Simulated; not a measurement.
Input file:

```
crystal:
  lattice:
    - [4.7742025077, 2.756387103, -5.1851997656]
    - [0.0, -5.512774206, -5.1851997656]
    - [-4.7742025077, 2.756387103, -5.1851997656]
  atoms:
    - { symbol: Ge, position: [0.0558306322, 0.3891639655, 0.0558306322], spin: 0.2 }
    - { symbol: Ga, position: [0.0558306322, 0.0558306322, 0.3891639655] }
    - { symbol: Ga, position: [0.3891639655, 0.3891639655, 0.7224972988] }
    - { symbol: Ga, position: [0.7224972988, 0.3891639655, 0.3891639655] }
    - { symbol: Ga, position: [0.3891639655, 0.0558306322, 0.0558306322] }
    - { symbol: Ga, position: [0.0558306322, 0.7224972988, 0.7224972988] }
    - { symbol: Ga, position: [0.3891639655, 0.7224972988, 0.3891639655] }
    - { symbol: Ga, position: [0.7224972988, 0.0558306322, 0.7224972988] }
    - { symbol: Ga, position: [0.7224972988, 0.7224972988, 0.0558306322] }
    - { symbol: Ga, position: [0.7780528544, 0.1113861877, 0.1113861877] }
    - { symbol: Ga, position: [0.7780528544, 0.7780528544, 0.4447195211] }
    - { symbol: Ga, position: [0.1113861877, 0.1113861877, 0.7780528544] }
    - { symbol: Ga, position: [0.4447195211, 0.1113861877, 0.4447195211] }
    - { symbol: Ga, position: [0.1113861877, 0.7780528544, 0.1113861877] }
    - { symbol: Ga, position: [0.7780528544, 0.4447195211, 0.7780528544] }
    - { symbol: Ga, position: [0.1113861877, 0.4447195211, 0.4447195211] }
    - { symbol: Ga, position: [0.4447195211, 0.7780528544, 0.7780528544] }
    - { symbol: Ga, position: [0.4447195211, 0.4447195211, 0.1113861877] }
    - { symbol: "N", position: [0.9302804789, 0.2636138123, 0.9302804789], spin: 0.2 }
    - { symbol: "N", position: [0.9302804789, 0.9302804789, 0.2636138123] }
    - { symbol: "N", position: [0.2636138123, 0.2636138123, 0.5969471456] }
    - { symbol: "N", position: [0.5969471456, 0.2636138123, 0.2636138123] }
    - { symbol: "N", position: [0.2636138123, 0.9302804789, 0.9302804789] }
    - { symbol: "N", position: [0.9302804789, 0.5969471456, 0.5969471456] }
    - { symbol: "N", position: [0.2636138123, 0.5969471456, 0.2636138123] }
    - { symbol: "N", position: [0.5969471456, 0.9302804789, 0.5969471456] }
    - { symbol: "N", position: [0.5969471456, 0.5969471456, 0.9302804789] }
    - { symbol: "N", position: [0.9858360345, 0.3191693678, 0.3191693678], spin: 0.2 }
    - { symbol: "N", position: [0.9858360345, 0.9858360345, 0.6525027012] }
    - { symbol: "N", position: [0.3191693678, 0.3191693678, 0.9858360345], spin: 0.2 }
    - { symbol: "N", position: [0.6525027012, 0.3191693678, 0.6525027012] }
    - { symbol: "N", position: [0.3191693678, 0.9858360345, 0.3191693678] }
    - { symbol: "N", position: [0.9858360345, 0.6525027012, 0.9858360345], spin: 0.2 }
    - { symbol: "N", position: [0.3191693678, 0.6525027012, 0.6525027012] }
    - { symbol: "N", position: [0.6525027012, 0.9858360345, 0.9858360345] }
    - { symbol: "N", position: [0.6525027012, 0.6525027012, 0.3191693678] }
  host:
    lattice:
      - [3.1828016718, 0.0, 0.0]
      - [-1.5914008359, 2.756387103, 0.0]
      - [0.0, 0.0, 5.1851997656]
    atoms:
      - { symbol: Ga, position: [0.6666666667, 0.3333333333, 0.4991747701] }
      - { symbol: Ga, position: [0.3333333333, 0.6666666667, 0.9991747701] }
      - { symbol: "N", position: [0.6666666667, 0.3333333333, 0.8758252299] }
      - { symbol: "N", position: [0.3333333333, 0.6666666667, 0.3758252299] }
basis:
  ecutwfc: 420
  xc_grid: 2
kpoints:
  mp_grid: { grid: [2, 2, 2], shift: [0.5, 0.5, 0.5] }
hamiltonian:
  xc: pbesol
scf:
  occupations: { method: gaussian, width: 0.02 }
  lower_state_search: "off"
output:
  forces: true
  stress: false
  eigenvalues: true
  populations: true
  charged_corrections:
    defect_position: [0.05583063, 0.38916397, 0.05583063]
    epsilon: [[10.0979, 0.0, 0.0], [0.0, 10.0979, 0.0], [0.0, 0.0, 11.201]]
  write_density: true
  write_potential: true
  elf: true
  volumetric_format: npy
magnetization:
  spin_polarized: true
relax:
  adjacent_minimum: "off"
  f_tol: 0.03
  max_steps: 40
```

Run with:

```sh
dft run input.yaml --threads 8 --pin off --max-ram 16384MiB --backend cpu --events-out ev --progress --plain --runs-dir out
```

The fields are those of the run's last geometry, not of the input's.

Spin-polarised.

Level of theory: DFT PBEsol, scalar-relativistic, plane waves, PAW.

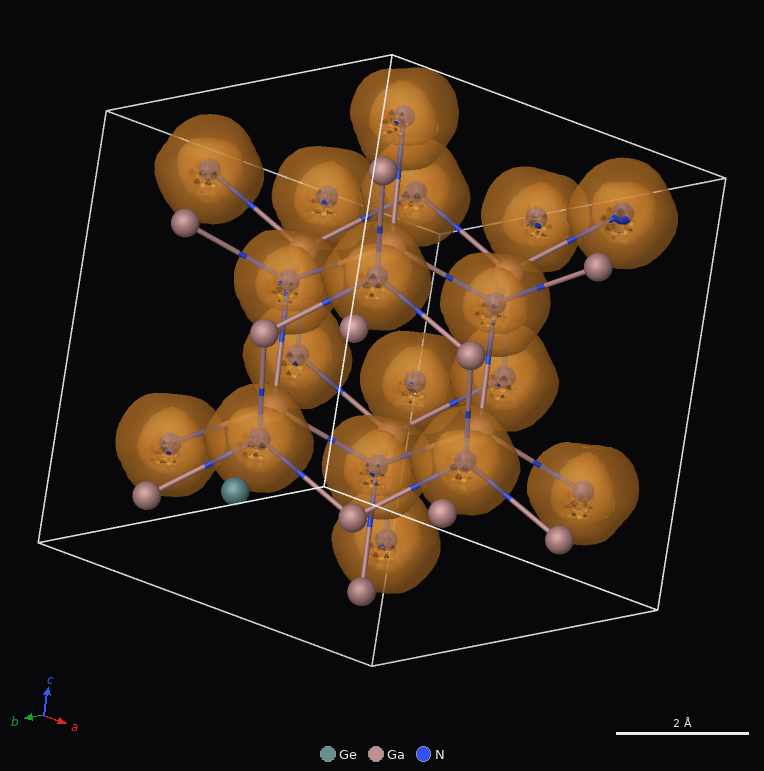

Ga₁₇GeN₁₈ (cell with a defect). Isosurface of the ELF at 0.75 (orange), seen at an oblique angle. Only the valence region is drawn (cores and ρ < 0.01 e/Å³ removed). Sticks mark near contacts.

In a PAW calculation such maps are meaningful between the atoms, not at the nuclei.

Describe the localisation domains.

Answer. The surface consists of 18 regions wrapped around N (the valence shell of each), counted in one cell of 36 atoms. Any copies at cell faces, edges or corners count once.

Values along some short contacts:
Ge–N (1.90 Å): the ELF peaks at about 0.85 in the valence shell of N, 0.7 Å from its nucleus, and is about 0.60 at the midpoint. Ga–N (1.94 Å): the ELF peaks at about 0.85 in the valence shell of N, 0.7 Å from its nucleus, and is about 0.45 at the midpoint.

Run time: the PBEsol relaxation behind this (36 atoms in its input) needed 67 s of wall time on 8 threads of Arm Neoverse V2, with a peak memory of 1.8 GiB. The machine was shared, and the program was a development build.
